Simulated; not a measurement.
## Nudged elastic band of Si₁₂HO₂₄ (charge +1) (part 3 of 3)

The same run, continued: Si₁₂HO₂₄ (defect cell, 37 atoms in the cell, total charge +1); DFT PBEsol, scalar-relativistic, plane waves, PAW, PAW set soft_1, no spin polarisation; cutoff 420 eV, 2×2×1 k-mesh, Gaussian smearing of 0.05 eV. The structure derives from an entry of the Crystallography Open Database. It belongs to a series of runs on one base structure; here: band between the two ends.

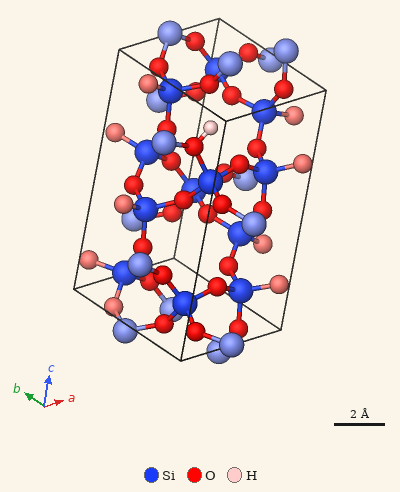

The input geometry (ball-and-stick view of the cell of the calculation, seen at an oblique angle; neighbours outside the cell are drawn fainter). An atom can appear more than once, as a periodic image.

**Output, continued**
```
  k-point 3: bands = ["-17.6441", "-16.4415", "-16.2629", "-16.2402", "-16.1543", "-15.9743", "-15.9253", "-15.6953", "-15.6656", "-15.4311", "-15.2509", "-15.1011", "-14.9538", "-14.9159", "-14.6744", "-14.6484", "-14.6322", "-14.5984", "-14.5791", "-14.5522", "-14.5206", "-14.4688", "-14.4443", "-14.4304", "-7.0342", "-6.0468", "-5.9050", "-5.7659", "-5.3352", "-4.8333", "-4.5581", "-4.2382", "-3.9199", "-3.7751", "-3.6699", "-3.5030", "-3.3370", "-3.0774", "-3.0187", "-2.9331", "-2.7740", "-2.7540", "-2.6041", "-2.5952", "-2.4810", "-2.2172", "-2.0870", "-2.0483", "-1.9320", "-1.2776", "-0.8967", "-0.6292", "-0.5541", "-0.4064", "-0.3456", "-0.3003", "-0.2616", "-0.2086", "-0.1743", "-0.0819", "0.0452", "0.1507", "0.2420", "0.2577", "0.3379", "0.4063", "0.5081", "0.5280", "0.6090", "0.6411", "0.6769", "0.7487", "0.7855", "0.8175", "0.9139", "1.0456", "1.0998", "1.1375", "1.1931", "1.2731", "1.3230", "1.4109", "1.4767", "1.5348", "1.6123", "1.7225", "1.7763", "1.9925", "2.0221", "2.0916", "2.1926", "2.2087", "2.3019", "2.3611", "2.4171", "2.5492", "9.3780", "10.0371", "10.3683", "10.4940", "10.5573", "10.9029", "11.0201", "11.2152", "11.3069", "11.4545", "11.6936", "11.7584", "11.8356", "11.8679", "12.0035", "12.0818", "12.1325", "12.3006", "12.4845", "12.5424", "12.6299", "12.7403", "12.8691", "12.9042", "12.9873", "13.1101", "13.1860", "13.3483", "13.4498", "13.6078", "13.6321", "13.7196", "13.7332", "13.8516", "13.9772", "14.0211", "14.1053"]
this run last wrote the band of iteration 31 to [file]; this run last wrote the band within `neb.f_tol` of iteration 26 to [file]
--- NEB band (5 images, 31 band iterations, 1011 SCF iterations) ---
  forward barrier  = 0.890951 eV
  backward barrier = 1.019200 eV
  lagrangian_above_aufbau_ev (what the smearing adds, to first order; not taken off the barriers): saddle image +0.000000 eV, end points +0.000000 and +0.000000 eV
  climbing image's point = of a kind that is not told: the force calls were inconclusive, a negative curvature could not be distinguished from the path's own, the only one lies far off the path, or fixed occupations may fill a level only in part (lowest curvatures found: -9.36 and 0.30 eV/Å²)
  energies are F+E_penalty+E_count in eV, relative to image 0
  image     s (Å)  Δ vs image 0  max|band force component| (eV/Å)
      0    0.0000      0.000000                                 —
      1    0.7610      0.136270                          1.160e-2
  *   2    1.5218      0.890951                          3.861e-3
      3    2.5165      0.024766                          2.175e-2
      4    3.5116     -0.128249                                 —
  climbing-image geometry (image 2):
  cell:  # Å, volume = 454.3600 Å³
    - [-2.4605, 4.261711, 5.4163]
    - [4.921, 0.0, 5.4163]
    - [4.921, 8.523422, 0.0]
  atoms:
    - { symbol: Si, position: [0.1849897491199835, 0.6483908533323408, 0.9088627673496081] }
    - { symbol: Si, position: [0.31612014235027225, 0.8437641004554355, 0.07996309959826142] }
    - { symbol: Si, position: [0.2571950764827109, 0.2470136240714584, 0.1374643680831023] }
    - { symbol: O, position: [0.29607272907815124, 0.4264282673849011, 0.987405305462934] }
    - { symbol: O, position: [0.21087119277479754, 0.06981303945563216, 0.09808642359254666] }
    - { symbol: O, position: [0.7403597993988758, 0.3145225678877155, 0.20737218151627757] }
    - { symbol: O, position: [0.4622463721963664, 0.16706888817274973, 0.1911975272095668] }
    - { symbol: O, position: [0.06891973753025235, 0.32264078201653634, 0.266653203324226] }
    - { symbol: O, position: [0.8116115634125632, 0.17832642881812133, 0.9772871728183792] }
    - { symbol: Si, position: [0.17808252625315213, 0.650562933555867, 0.41283426307170534] }
    - { symbol: Si, position: [0.31670527498916523, 0.8475259108218947, 0.5741895090741347] }
    - { symbol: Si, position: [0.25506788777367695, 0.23895979430044534, 0.6433768935268414] }
    - { symbol: O, position: [0.27749367245139717, 0.43178699156521233, 0.5058346961499042] }
    - { symbol: O, position: [0.2079715494596991, 0.06969458896548897, 0.5992812778753563] }
    - { symbol: O, position: [0.7176585942342594, 0.3263736836614609, 0.7058222066558565] }
    - { symbol: O, position: [0.44673850985752955, 0.15889234731771068, 0.7108369635908102] }
    - { symbol: O, position: [0.05650731304140952, 0.2929860587498162, 0.7864844727839321] }
    - { symbol: O, position: [0.7782238295425608, 0.17484773101206574, 0.48219176448153617] }
    - { symbol: Si, position: [0.6970407887918026, 0.14342454992146852, 0.16239860981353743] }
    - { symbol: Si, position: [0.828937198818865, 0.3447668171317144, 0.3271864240679727] }
    - { symbol: Si, position: [0.7517649440077558, 0.7459362220157151, 0.39335573288387965] }
    - { symbol: O, position: [0.8012014639509224, 0.920822276591502, 0.24056914821251052] }
    - { symbol: O, position: [0.7173718388369885, 0.5650216153269565, 0.35232586998682636] }
    - { symbol: O, position: [0.23004817405952016, 0.8224415361796482, 0.4524601940823616] }
    - { symbol: O, position: [0.9390655232683957, 0.6683678102656879, 0.46740789635089247] }
    - { symbol: O, position: [0.5553374308893086, 0.831040124803399, 0.5129686323572138] }
    - { symbol: O, position: [0.264112182476833, 0.6747640462748998, 0.23452836846037725] }
    - { symbol: Si, position: [0.6849820018228954, 0.14600642574814093, 0.6590649863480605] }
    - { symbol: Si, position: [0.8040121941279927, 0.36483215868232044, 0.8186349965146755] }
    - { symbol: Si, position: [0.7515534073816412, 0.7527643014453311, 0.8965554172174308] }
    - { symbol: O, position: [0.7955942560504982, 0.9341814876170528, 0.7498472346710086] }
    - { symbol: O, position: [0.7107817150670313, 0.5816505786018626, 0.844394921006815] }
    - { symbol: O, position: [0.22926531440885367, 0.8195551764324109, 0.9565085712041503] }
    - { symbol: O, position: [0.9458034751875695, 0.6626421580260886, 0.9623131493279551] }
    - { symbol: O, position: [0.5563671274736757, 0.8216029320882257, 0.022445229104086695] }
    - { symbol: O, position: [0.2676352631748434, 0.679638042499231, 0.7299501661224215] }
    - { symbol: H, position: [-0.004082039742213522, 0.17476609880348906, 0.9117767461028468] }
```

**The last band as extended XYZ (Å, eV, eV/Å)**
```
37
Lattice="-2.4605 4.2617 5.4163 4.9210 0.0000 5.4163 4.9210 8.5234 0.0000" Properties=species:S:1:pos:R:3:forces:R:3 image=0 energy=-20979.86658
Si    7.2178    8.5183    4.5262    0.0023  -0.0006   0.0053
Si    3.7573    1.9595    6.3321   -0.0028  -0.0025  -0.0135
Si    1.2714    2.1963    2.7223    0.0034   0.0002   0.0012
O     6.2423    9.6940    3.9803   -0.0041   0.0052  -0.0062
O     0.2438    1.4926    1.6382   -0.0018  -0.0023   0.0059
O     0.8068    4.8372    5.5831    0.0019   0.0056   0.0004
O     0.7049    3.6275    3.2113    0.0001  -0.0013   0.0023
O     2.7223    2.3945    2.0571   -0.0012   0.0014   0.0015
O     3.7969   11.6531    5.0812   -0.0008   0.0074  -0.0088
Si    4.8639    4.2370    4.5230    0.0008  -0.0025  -0.0037
Si    6.2491    6.2383    6.3117    0.0043   0.0035   0.0000
Si    3.6868    6.6030    2.8157    0.0079   0.0016  -0.0083
O     3.9842    5.4621    3.8892   -0.0002   0.0020   0.0024
O     2.7915    6.0761    1.5984   -0.0026  -0.0018  -0.0020
O     3.0280    9.2208    5.8523   -0.0013  -0.0107  -0.0048
O     3.2369    7.9924    3.4849   -0.0031  -0.0021  -0.0035
O     5.1512    7.1372    2.0049   -0.0012  -0.0060   0.0047
O     1.2565    7.3956    5.1478    0.0021   0.0000  -0.0040
Si   -0.1665    4.2751    4.4163   -0.0113   0.0031   0.0069
Si    1.2723    6.2259    6.2812    0.0042  -0.0007   0.0009
Si    3.7514    6.5255    8.0629   -0.0019  -0.0005   0.0055
O     3.7789    5.4160    9.2490    0.0042  -0.0024   0.0002
O     2.7630    6.0327    6.8756   -0.0008  -0.0007  -0.0010
O     5.8211    4.8066    5.6981    0.0004   0.0006  -0.0004
O     3.2639    7.9292    8.7000   -0.0014  -0.0019  -0.0002
O     5.2340    6.7520    7.4569   -0.0007   0.0015   0.0018
O     3.9319    3.0825    5.1789   -0.0018  -0.0002   0.0018
Si    2.1893    8.5844    4.5968   -0.0030   0.0031   0.0142
Si    3.7501   10.5844    6.2692    0.0121  -0.0036  -0.0004
Si    6.1979   10.8382    8.1298   -0.0026   0.0034  -0.0053
O     6.2279    9.7437    9.3249    0.0024  -0.0039  -0.0037
O     5.1319   10.3073    7.0124    0.0001  -0.0023   0.0012
O     8.1554    9.0790    5.7200    0.0048   0.0017   0.0038
O     5.6761   12.2564    8.7093    0.0000   0.0039   0.0026
O     2.7323    2.5133    7.4584    0.0014  -0.0023   0.0017
O     6.3001    7.3179    5.1011   -0.0036  -0.0002  -0.0003
H     5.1412    8.1447    1.8717   -0.0062   0.0041   0.0018
37
Lattice="-2.4605 4.2617 5.4163 4.9210 0.0000 5.4163 4.9210 8.5234 0.0000" Properties=species:S:1:pos:R:3:forces:R:3 image=1 energy=-20979.73031
Si    7.2070    8.5411    4.5266    0.0057  -0.0004   0.0002
Si    3.7592    2.0132    6.3072   -0.0025  -0.0044   0.0075
Si    1.2777    2.2663    2.7267    0.0151   0.0094  -0.0034
O     6.2373    9.7033    3.9412    0.0050   0.0164   0.0077
O     0.2864    1.6710    1.5643   -0.0121  -0.0456   0.0150
O     0.7703    4.8877    5.6803    0.0189  -0.0205  -0.0270
O     0.7178    3.6664    3.3090    0.0667   0.0338  -0.0742
O     2.7468    2.5111    2.1016    0.0158  -0.0287  -0.0236
O     3.8143   11.6733    5.1665    0.0801  -0.0756  -0.1288
Si    4.8091    4.2510    4.5013    0.0111  -0.0094  -0.0014
Si    6.2101    6.2459    6.3056    0.0023   0.0016  -0.0102
Si    3.6643    6.5561    2.7250   -0.0242  -0.0111   0.0213
O     3.9419    5.4692    3.8495    0.0094  -0.0172  -0.0015
O     2.7770    6.0051    1.5156   -0.0011   0.0128   0.0027
O     3.2360    9.1025    5.7258   -0.0394   0.0259   0.0476
O     3.1907    7.9640    3.3296    0.0080   0.0042   0.0228
O     5.1525    7.0021    1.9110   -0.0064   0.0346  -0.0003
O     1.3095    7.4063    5.1553    0.0005  -0.0175  -0.0170
Si   -0.1685    4.3134    4.4955    0.0277  -0.0220  -0.0357
Si    1.2803    6.2804    6.3341    0.0170  -0.0230  -0.0174
Si    3.7604    6.5382    8.1088    0.0089  -0.0067  -0.0040
O     3.7698    5.4436    9.3120    0.0204  -0.0107  -0.0198
O     2.7661    6.0462    6.9281    0.0081  -0.0083  -0.0242
O     5.7202    4.8331    5.7020    0.0101  -0.0029  -0.0064
O     3.2738    7.9590    8.7154   -0.0015  -0.0137  -0.0021
O     5.2500    6.7483    7.5060    0.0025   0.0083  -0.0113
O     3.8395    3.1075    5.1124    0.0145  -0.0084   0.0120
Si    2.2540    8.5498    4.5366   -0.0088   0.0103   0.0103
Si    3.8482   10.4804    6.2411    0.0048   0.0465  -0.0654
Si    6.2385   10.8454    8.1536   -0.0183  -0.0051  -0.0067
O     6.3048    9.7732    9.3678   -0.0134   0.0023  -0.0078
O     5.2045   10.2465    7.0351   -0.0379   0.0193   0.0106
O     8.1705    9.1097    5.7111   -0.0024  -0.0071   0.0126
O     5.6641   12.2435    8.7235    0.0041   0.0147   0.0006
O     2.7584    2.5520    7.4658   -0.0141  -0.0045  -0.0057
O     6.2730    7.3610    5.1278   -0.0016   0.0030  -0.0121
H     5.0689    7.9032    1.4810   -0.1731   0.0999   0.3352
37
Lattice="-2.4605 4.2617 5.4163 4.9210 0.0000 5.4163 4.9210 8.5234 0.0000" Properties=species:S:1:pos:R:3:forces:R:3 image=2 energy=-20978.97563
Si    7.2081    8.5350    4.5138    0.0008  -0.0006   0.0006
Si    3.7678    2.0288    6.2823    0.0018   0.0006  -0.0005
Si    1.2592    2.2678    2.7309   -0.0007   0.0033   0.0009
O     6.2290    9.6778    3.9133   -0.0017  -0.0037  -0.0024
O     0.3074    1.7347    1.5203    0.0001  -0.0016  -0.0007
O     0.7466    4.9227    5.7136    0.0017  -0.0001  -0.0030
O     0.6257    3.5996    3.4086    0.0039  -0.0025   0.0025
O     2.7303    2.5665    2.1208   -0.0005   0.0017  -0.0013
O     3.6898   11.7887    5.3618    0.0029   0.0012  -0.0036
Si    4.7948    4.2777    4.4882    0.0005   0.0006  -0.0004
Si    6.2170    6.2438    6.3058    0.0008  -0.0006  -0.0004
Si    3.7144    6.5708    2.6758    0.0016  -0.0004   0.0020
O     3.9313    5.4940    3.8417   -0.0010  -0.0013  -0.0012
O     2.7803    5.9942    1.5039   -0.0009   0.0000   0.0002
O     3.3136    9.0745    5.6548    0.0010  -0.0024   0.0012
O     3.1807    7.9626    3.2803    0.0003   0.0012  -0.0006
O     5.1730    6.9444    1.8930   -0.0040  -0.0001   0.0015
O     1.3185    7.4265    5.1621   -0.0001  -0.0004   0.0001
Si   -0.2101    4.3548    4.5522   -0.0038   0.0014   0.0002
Si    1.2671    6.3214    6.3571   -0.0004  -0.0003   0.0008
Si    3.7567    6.5565    8.1120    0.0011   0.0001  -0.0007
O     3.7439    5.4650    9.3270    0.0001   0.0003  -0.0008
O     2.7492    6.0603    6.9458   -0.0013  -0.0011   0.0013
O     5.7078    4.8369    5.7006   -0.0005   0.0008   0.0002
O     3.2786    7.9859    8.7063    0.0003  -0.0007   0.0002
O     5.2475    6.7389    7.5090   -0.0002   0.0001   0.0005
O     3.8248    3.1246    5.0852   -0.0008   0.0004   0.0015
Si    2.2764    8.5367    4.5009   -0.0014  -0.0002  -0.0014
Si    3.8456   10.4040    6.3308    0.0023   0.0028  -0.0022
Si    6.2671   10.8446    8.1478    0.0009   0.0000  -0.0033
O     6.3295    9.7819    9.3690    0.0001  -0.0007   0.0025
O     5.2687   10.2263    7.0002   -0.0021   0.0002   0.0042
O     8.1759    9.1298    5.6807   -0.0010   0.0008  -0.0003
O     5.6693   12.2329    8.7118    0.0014   0.0017   0.0004
O     2.7846    2.5624    7.4635   -0.0013  -0.0007   0.0000
O     6.2781    7.3623    5.1307   -0.0012   0.0007   0.0005
H     5.3569    7.7541    0.9245    0.0012  -0.0004   0.0015
37
Lattice="-2.4605 4.2617 5.4163 4.9210 0.0000 5.4163 4.9210 8.5234 0.0000" Properties=species:S:1:pos:R:3:forces:R:3 image=3 energy=-20979.84182
Si    7.2754    8.5034    4.5084    0.0226  -0.0165   0.0035
Si    3.8196    1.9737    6.2951    0.0188  -0.0206   0.0110
Si    1.3038    2.2462    2.7555    0.0113  -0.0062   0.0108
O     6.3209    9.6831    3.9518    0.0263   0.0003   0.0159
O     0.3536    1.7039    1.5510    0.0162  -0.0116   0.0145
O     0.7663    4.9289    5.7221    0.0053   0.0024   0.0037
O     0.6320    3.5678    3.4276    0.0023  -0.0146   0.0125
O     2.7577    2.5770    2.1302    0.0081   0.0046   0.0072
O     3.6152   11.8696    5.3372   -0.0494   0.0408   0.0033
Si    4.7688    4.2741    4.5136   -0.0138  -0.0029   0.0155
Si    6.2395    6.2432    6.3200    0.0076  -0.0030   0.0121
Si    3.7142    6.5063    2.7427   -0.0022  -0.0241   0.0254
O     3.7837    5.4261    3.9398   -0.0555  -0.0260   0.0359
O     2.7882    5.9677    1.5315   -0.0023  -0.0063   0.0184
O     3.2672    9.1932    5.5879   -0.0199   0.0326  -0.0202
O     3.1791    7.9255    3.2987   -0.0038  -0.0108   0.0152
O     5.2099    6.7548    2.1282    0.0007  -0.0672   0.0902
O     1.3185    7.4422    5.1734   -0.0032   0.0036   0.0079
Si   -0.1602    4.3993    4.5299    0.0149   0.0170  -0.0009
Si    1.2892    6.3391    6.3609    0.0057   0.0035   0.0046
Si    3.7682    6.6029    8.1064    0.0081   0.0162   0.0046
O     3.7808    5.4980    9.3198    0.0077   0.0113   0.0004
O     2.7687    6.0730    6.9496    0.0031   0.0011   0.0076
O     5.6935    4.8497    5.7117   -0.0041   0.0046   0.0079
O     3.2562    8.0154    8.7102   -0.0062   0.0060   0.0053
O     5.2588    6.7764    7.5053    0.0006   0.0130   0.0017
O     3.8659    3.0642    5.1039    0.0101  -0.0216   0.0121
Si    2.2580    8.5508    4.4729   -0.0062   0.0030  -0.0110
Si    3.7368   10.4711    6.4080   -0.0399   0.0290   0.0242
Si    6.2453   10.8148    8.0770   -0.0103  -0.0150  -0.0195
O     6.2475    9.7191    9.2691   -0.0265  -0.0239  -0.0262
O     5.2589   10.3373    6.8617   -0.0002   0.0355  -0.0432
O     8.3342    9.0456    5.6476    0.0529  -0.0310  -0.0071
O     5.7195   12.2137    8.6914    0.0159  -0.0054  -0.0018
O     2.7991    2.4750    7.4489    0.0039  -0.0295  -0.0018
O     6.3317    7.3613    5.1465    0.0155  -0.0005   0.0099
H     5.2598    8.1154    0.2180   -0.0140   0.1122  -0.2496
37
Lattice="-2.4605 4.2617 5.4163 4.9210 0.0000 5.4163 4.9210 8.5234 0.0000" Properties=species:S:1:pos:R:3:forces:R:3 image=4 energy=-20979.99483
Si    7.4420    8.4456    4.4547   -0.0125  -0.0016   0.0175
Si    3.9320    1.8949    6.2924    0.0044  -0.0287   0.0006
Si    1.3697    2.2629    2.8413   -0.0058   0.0017  -0.0096
O     6.5198    9.6836    4.0054   -0.0122   0.0112  -0.0061
O     0.4030    1.6846    1.6673    0.0059   0.0076  -0.0019
O     0.7119    4.9561    5.7975    0.0063   0.0023   0.0125
O     0.6492    3.5326    3.5493   -0.0048   0.0015   0.0034
O     2.7846    2.6613    2.1681    0.0096   0.0009   0.0060
O     3.4926   11.9843    5.3021    0.0081  -0.0006   0.0063
Si    4.8142    4.2734    4.5428    0.0098   0.0194   0.0078
Si    6.2937    6.2527    6.3371   -0.0139   0.0171  -0.0132
Si    3.7223    6.4907    2.8234    0.0162   0.0149   0.0265
O     3.7813    5.4103    4.0234    0.0040  -0.0131  -0.0030
O     2.7954    5.9349    1.6219   -0.0012  -0.0086  -0.0102
O     3.0363    9.3667    5.5189   -0.0070  -0.0019  -0.0162
O     3.1851    7.9119    3.3653   -0.0119   0.0054   0.0012
O     5.2150    6.7583    2.2145   -0.0144   0.0085   0.0060
O     1.2566    7.4372    5.1623    0.0031  -0.0023  -0.0009
Si   -0.1835    4.4234    4.5791    0.0198  -0.0149  -0.0054
Si    1.2743    6.3745    6.3839   -0.0090  -0.0093  -0.0018
Si    3.7933    6.6548    8.0788   -0.0012   0.0127  -0.0090
O     3.8504    5.5444    9.2782   -0.0138   0.0167  -0.0146
O     2.7696    6.1225    6.9417   -0.0013  -0.0034   0.0009
O     5.7447    4.8634    5.7282   -0.0024  -0.0081   0.0037
O     3.2720    8.0533    8.7053   -0.0006  -0.0083   0.0020
O     5.2629    6.8601    7.4376    0.0097  -0.0102   0.0044
O     3.9755    3.0249    5.1471   -0.0057  -0.0076  -0.0038
Si    2.1457    8.5592    4.4218    0.0109  -0.0088  -0.0027
Si    3.6071   10.5992    6.3426   -0.0015  -0.0076   0.0035
Si    6.1776   10.7097    7.9214    0.0164   0.0085   0.0084
O     6.0637    9.5651    9.0607   -0.0015   0.0141  -0.0007
O     5.1633   10.4301    6.6769   -0.0056   0.0007  -0.0093
O     8.6280    8.9506    5.5267    0.0156  -0.0068  -0.0098
O     5.8200   12.1320    8.6129   -0.0071  -0.0074  -0.0094
O     2.7545    2.2311    7.3321   -0.0153   0.0031   0.0049
O     6.5020    7.3537    5.1626    0.0025  -0.0063  -0.0013
H     5.0206    8.2345   -0.0450    0.0063   0.0091   0.0136
```

**Results in brief**

- outcome: converged
- highest image above the start: 0.891 eV
- highest image above the end: 1.019 eV
- electrons treated: 192
- hardware: 2 threads of Arm Neoverse V1, 24 GiB of memory available, shared host
- wall time: 21 min (CPU time 33 min)
- peak memory: 1.6 GiB

**Notes**

The program warns: the PAW datasets were made with another functional. The cell is charged and computed with a neutralising background, so its energy and pressure depend on the cell and aren't those of a real crystal. The mesh needn't hold the band edges, so the true gap of this method can differ. The k-point mesh may be coarse for a cell of this size, so the results may not be converged.
